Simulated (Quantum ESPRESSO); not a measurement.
**A series of single points on LiF**

System: LiF (2 atoms in the cell).
Method: Kohn-Sham DFT of a periodic cell, PBE, SSSP 1.3 efficiency PBE, no spin polarisation (Quantum ESPRESSO 7.5).

The 7 runs differ only in the geometry, by an even scaling of the cell at fixed fractional positions. The structure derives from a Materials Project entry.

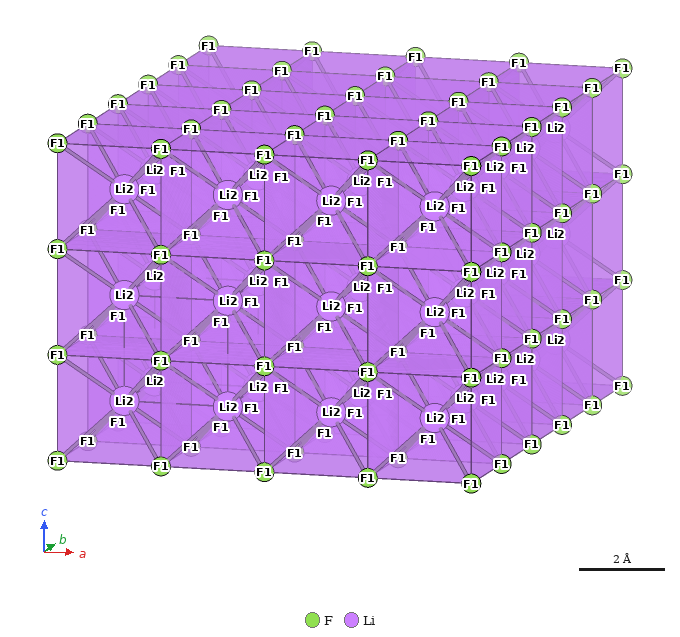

Figure 1. The structure of run 4 (polyhedral view of the cell of the calculation, repeated 3 × 4 × 2, seen slightly off an axis; polyhedra are completed across the faces of the cell; atoms are numbered from 1 in the order of the input). An atom can appear more than once, as a periodic image.

### Input of run 4
```
&CONTROL
  calculation = 'scf'
  prefix = 'pwscf'
  outdir = './tmp'
  pseudo_dir = './pseudo'
  tprnfor = .true.
  tstress = .true.
  disk_io = 'nowf'
/
&SYSTEM
  ibrav = 0
  nat = 2
  ntyp = 2
  ecutwfc = 55
  ecutrho = 440
  nbnd = 10
  occupations = 'smearing'
  smearing = 'fd'
  degauss = 0.00367493
/
&ELECTRONS
  conv_thr = 4d-10
  electron_maxstep = 120
  mixing_beta = 0.5
/
ATOMIC_SPECIES
F     18.9984 f_pbe_v1.4.uspp.F.UPF
Li     6.9400 li_pbe_v1.4.uspp.F.UPF
CELL_PARAMETERS angstrom
   2.5595330000    0.0000000000    0.0000000000
   0.0000000000    2.5595330000    0.0000000000
   0.0000000000    0.0000000000    2.5595330000
ATOMIC_POSITIONS crystal
F      0.5000000000    0.5000000000    0.5000000000
Li     0.0000000000    0.0000000000    0.0000000000
K_POINTS automatic
10 10 10 0 0 0
```

Command:
```bash
OMP_NUM_THREADS=1 pw.x -in pw.in > pw.out
```

Lattice vectors (Å) and fractional positions of run 4:
```
   2.559533    0.000000    0.000000
   0.000000    2.559533    0.000000
   0.000000    0.000000    2.559533
F   0.500000  0.500000  0.500000
Li  0.000000  0.000000  0.000000
```

Run 6 differs from it as follows:
```diff
-   2.5595330000    0.0000000000    0.0000000000
-   0.0000000000    2.5595330000    0.0000000000
-   0.0000000000    0.0000000000    2.5595330000
+   2.5932149283    0.0000000000    0.0000000000
+   0.0000000000    2.5932149283    0.0000000000
+   0.0000000000    0.0000000000    2.5932149283
```

### Results, with one run withheld

```csv
run,volume per atom (Å³),"free energy per atom, from the lowest run given (meV)",pressure (GPa),gap on the mesh (eV)
1,7.881,7.13,4.75,8.01
2,8.049,3.06,3.01,7.83
3,8.216,0.74,1.42,7.65
4,8.384,0.00,−0.01,7.49
5,8.552,0.68,−1.30,7.33
6,8.719,?,?,?
7,8.887,5.74,−3.49,7.04
```

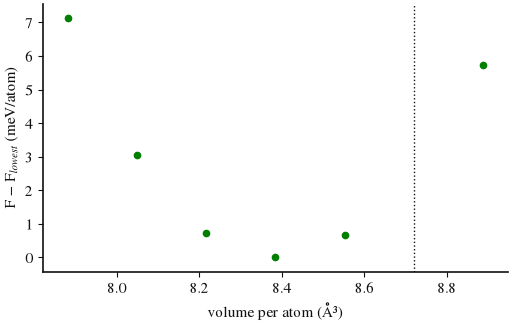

Figure 2. Free energy per atom of the runs given; the dotted line marks run 6.

Fit the runs given and predict run 6.

A cubic polynomial in V^(−2/3) (the Birch–Murnaghan form), fitted to the 6 runs given, misses them by at most 0.01 meV per atom. With x = V^(−2/3) − 0.24360 Å⁻², it reads F = 0.11635 + 178.46 x + 68055 x² + 30799 x³ (meV per atom). At run 6 it gives 2.63 meV per atom, and the run itself gives 2.63. The slope of the fit gives a pressure −dF/dV of −2.44 GPa there, and the run prints −2.46 GPa. The fit has its minimum at 8.385 Å³ per atom, where V d²F/dV² gives 67.7 GPa: the bulk modulus at this level, since symmetry fixes the shape and the positions. The gap on the mesh goes, without turning, from 8.01 eV in run 1 to 7.04 eV in run 7; run 6 has 7.18 eV. These are gaps of this functional on this mesh, which can miss the band edges; they aren't the measured gap.

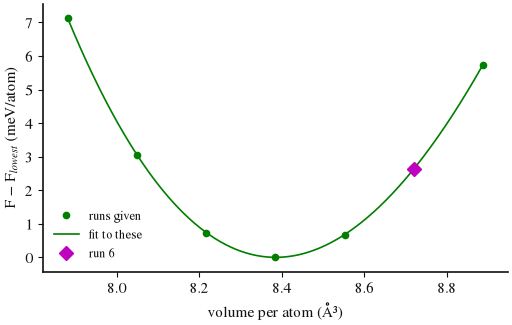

Figure 3. The fit and the withheld run.

### Some lines of the output (run 6)
```
[...]
     unit-cell volume          =     117.6826 (a.u.)^3
     number of k points=    56  Fermi-Dirac smearing, width (Ry)=  0.0037
     total energy              =     -63.31886354 Ry
     total energy              =     -63.32082677 Ry
     total energy              =     -63.32108881 Ry
     total energy              =     -63.32124354 Ry
     total energy              =     -63.32124967 Ry
     total energy              =     -63.32125016 Ry
     total energy              =     -63.32125017 Ry
     the Fermi energy is     6.1816 ev
!    total energy              =     -63.32125017 Ry
     The total energy is F=E-TS. E is the sum of the following terms:
     Computing stress (Cartesian axis) and pressure
          total   stress  (Ry/bohr**3)                   (kbar)     P=      -24.59
```

Timing: 7 timed runs behind this (PBE single point; inputs of 2 atoms) took 3.9 to 5.2 s of wall time each (median 4.8 s), on one thread of Intel Xeon Platinum 8375C (Ice Lake). The hosts were shared with other jobs, which can slow a run.
